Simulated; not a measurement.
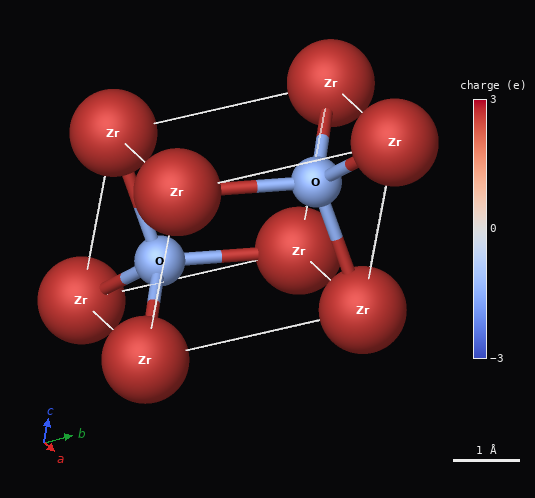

Ball-and-stick representation of a periodic structure, projected slightly off an axis. The lines enclose the simulation cell; boundary atoms appear with their images. The atoms of this ZrO2 cell are coloured by their Bader charge.

The calculation used an electronic-structure code, DFT PBE, scalar-relativistic, plane waves, PAW, with wavefunction cutoff 420 eV, an 8×8×8 mesh of k-points, Gaussian smearing of 0.02 eV, no spin polarisation.

Q: Which element is the most positive, and which the most negative?

A: Most positive: Zr; most negative: O. Charges: about Zr +2.6 e; O -1.3 e.

The model was built from a structure as deposited in the Crystallography Open Database. Earlier steps of the study, as a rule a relaxation of our own, may have changed the cell and positions, so they can lie some per cent off the listed ones. The program was used for an electronic-structure calculation on it.

Timing: a run of the PBE single point behind this (3 atoms in its input) needed 17 s (wall time) on one thread of Arm Neoverse V1. The host was shared, so the time is rough. The program was a development build.
